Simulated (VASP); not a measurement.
**Al2O3: one change and its effect**

System: Al2O3 (R-3, 10 atoms in the cell).
Method of run A: Kohn-Sham DFT of a periodic cell, revPBE, VASP PAW PBE potentials, recommended, no spin polarisation (VASP 6.6.1).

The structure derives from a Materials Project entry. 

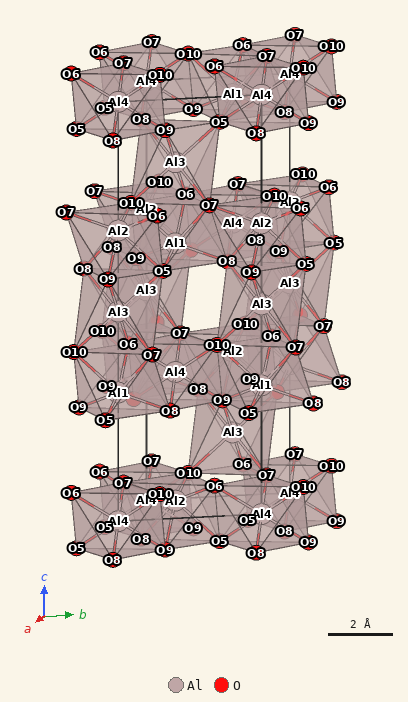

**Figure 1.** The input geometry (polyhedral view of the cell 3 times as large as that of the calculation, set on its symmetry axes, seen slightly off an axis; polyhedra are completed across the faces of the cell; atoms are numbered from 1 in the order of the input).

INCAR, run A:
```
  PREC = Accurate
  ENCUT = 600
  EDIFF = 1E-7
  ISMEAR = -1
  SIGMA = 0.05
  LREAL = F
  LASPH = T
  NELM = 100
  ALGO = Normal
  ISIF = 3
  LWAVE = F
  LCHARG = F
  GGA = RE
  IBRION = 2
  NSW = 40
  EDIFFG = -0.01
```

KPOINTS, run A:
```
Automatic mesh
0
Gamma
  5 5 5
```

POSCAR, run A:
```
Al2O3
1.0
    2.3988000139      1.3849478338      4.4627087000
   -2.3988000139      1.3849478338      4.4627087000
    0.0000000000     -2.7698956675      4.4627087000
Al O
4 6
Direct
    0.6931981500      0.6931981500      0.6931981500
    0.3068018500      0.3068018500      0.3068018500
    0.5000000000      0.5000000000      0.5000000000
    0.0000000000      0.0000000000      0.0000000000
    0.1079725200      0.3960377100      0.7203614700
    0.2796385300      0.8920274800      0.6039622900
    0.6039622900      0.2796385300      0.8920274800
    0.3960377100      0.7203614700      0.1079725200
    0.7203614700      0.1079725200      0.3960377100
    0.8920274800      0.6039622900      0.2796385300
```

Command:
```bash
cat potpaw_PBE.64/Al/POTCAR potpaw_PBE.64/O/POTCAR > POTCAR
mpirun -np 1 vasp_std > vasp.out
```

Hardware: 1 thread of AMD EPYC (Zen 5), 128 GiB of memory available, shared host.

OSZICAR and lines of OUTCAR (run A):
```
N       E                     dE             d eps       ncg     rms          rms(c)
DAV:   1     0.287455006109E+03    0.28746E+03   -0.27677E+04  1396   0.168E+03
DAV:   2    -0.632420553952E+02   -0.35070E+03   -0.33995E+03  1780   0.342E+02
DAV:   3    -0.786899232346E+02   -0.15448E+02   -0.15402E+02  1650   0.772E+01
DAV:   4    -0.788552234952E+02   -0.16530E+00   -0.16504E+00  1650   0.887E+00
DAV:   5    -0.788579436544E+02   -0.27202E-02   -0.27196E-02  1596   0.115E+00    0.178E+01
DAV:   6    -0.707568182172E+02    0.81011E+01   -0.34461E+01  1614   0.328E+01    0.655E+00
DAV:   7    -0.707697349654E+02   -0.12917E-01   -0.75395E-01  1664   0.497E+00    0.341E+00
[...]
DAV:   5    -0.709714741789E+02   -0.13066E-07   -0.78507E-08  1062   0.199E-03
  10 F= -.70971474E+02 E0= -.70971474E+02  d E =-.215287E-03
       N       E                     dE             d eps       ncg     rms          rms(c)
DAV:   1    -0.709716048832E+02   -0.13072E-03   -0.10119E-02  1524   0.712E-01    0.704E-02
DAV:   2    -0.709715284593E+02    0.76424E-04   -0.40730E-04  1620   0.128E-01    0.169E-02
DAV:   3    -0.709715263505E+02    0.21088E-05   -0.19284E-05  1638   0.267E-02    0.619E-03
DAV:   4    -0.709715258501E+02    0.50042E-06   -0.30840E-06  1626   0.116E-02    0.320E-03
DAV:   5    -0.709715256015E+02    0.24858E-06   -0.62852E-07  1644   0.485E-03    0.705E-04
DAV:   6    -0.709715255052E+02    0.96339E-07   -0.28181E-08  1038   0.122E-03
  11 F= -.70971526E+02 E0= -.70971526E+02  d E =-.513262E-04
[... from OUTCAR:]
  free energy    TOTEN  =       -70.97152551 eV
  energy without entropy =      -70.97152551  energy(sigma->0) =      -70.97152551
 E-fermi :   6.2151     XC(G=0): -10.9310     alpha+bet :-15.3107
  free  energy   TOTEN  =       -70.9715255052 eV
  energy  without entropy=      -70.9715255051  energy(sigma->0) =      -70.97152551
```

Run B used a changed input.

The two runs side by side:

```csv
quantity,run A,run B
outcome,converged,converged
free energy per atom (eV),−7.0972,−7.5268
gap on the mesh (eV),5.60,6.04
pressure (GPa),−0.04,0.05
volume per atom (Å³),9.35,8.95
largest force (eV/Å),0.004,0.006
SCF iterations,89,70
irreducible k-points,23,23
```

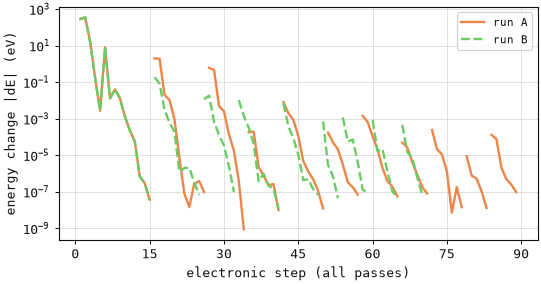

**Figure 2.** Convergence of the two runs: energy change |dE| against the electronic step. A break in a curve parts two SCF passes. Run A takes 89 steps in all, and run B takes 70.

What was changed in the input?

The change (lines with − go, lines with + come):
```diff
+  IVDW = 12
```

The total energies belong to different models, so their difference says nothing on which is more stable or more accurate. The gap on the mesh goes from 5.60 to 6.04 eV. The volume per atom goes from 9.35 to 8.95 Å³. The SCF takes 70 iterations over all geometry steps against 89.

OSZICAR and lines of OUTCAR (run B):
```
N       E                     dE             d eps       ncg     rms          rms(c)
DAV:   1     0.287455006109E+03    0.28746E+03   -0.27677E+04  1396   0.168E+03
DAV:   2    -0.632420553952E+02   -0.35070E+03   -0.33995E+03  1780   0.342E+02
DAV:   3    -0.786899232346E+02   -0.15448E+02   -0.15402E+02  1650   0.772E+01
DAV:   4    -0.788552234952E+02   -0.16530E+00   -0.16504E+00  1650   0.887E+00
DAV:   5    -0.788579436544E+02   -0.27202E-02   -0.27196E-02  1596   0.115E+00    0.178E+01
DAV:   6    -0.707568182172E+02    0.81011E+01   -0.34461E+01  1614   0.328E+01    0.655E+00
DAV:   7    -0.707697349654E+02   -0.12917E-01   -0.75395E-01  1664   0.497E+00    0.341E+00
[...]
DAV:   5    -0.708708215193E+02   -0.10892E-06   -0.65681E-07  1632   0.517E-03    0.883E-04
DAV:   6    -0.708708215633E+02   -0.43921E-07   -0.47289E-08  1080   0.152E-03
   8 F= -.75267668E+02 E0= -.75267668E+02  d E =-.398724E-03
       N       E                     dE             d eps       ncg     rms          rms(c)
DAV:   1    -0.708703573975E+02    0.46412E-03   -0.20448E-02  1476   0.101E+00    0.394E-02
DAV:   2    -0.708703724407E+02   -0.15043E-04   -0.32278E-04  1650   0.118E-01    0.225E-02
DAV:   3    -0.708703647372E+02    0.77035E-05   -0.10731E-05  1626   0.259E-02    0.861E-03
DAV:   4    -0.708703641040E+02    0.63311E-06   -0.45060E-06  1644   0.145E-02    0.198E-03
DAV:   5    -0.708703641773E+02   -0.73244E-07   -0.31784E-07  1476   0.375E-03
   9 F= -.75267745E+02 E0= -.75267745E+02  d E =-.770284E-04
[... from OUTCAR:]
  energy without entropy =      -70.87036418  energy(sigma->0) =      -70.87036418
 E-fermi :   6.6084     XC(G=0): -11.1657     alpha+bet :-15.9941
  external pressure =        0.50 kB  Pullay stress =        0.00 kB
  free  energy   TOTEN  =       -75.2677454516 eV
  energy  without entropy=      -75.2677454515  energy(sigma->0) =      -75.26774545
```

For run A: The volume changed by more than 5 % on the plane waves of the start, so the result carries a basis error; a second relaxation from the end is advised.

Wall times with 10 atoms in the input: revPBE+D3(BJ) cell relaxation, 4.9 min; revPBE cell relaxation, 6.1 min. They ran on one MPI rank of AMD EPYC 9R45 (Zen 5). The times give a sense of scale, and aren't a controlled comparison. The machines were shared with other jobs, which can slow a run.
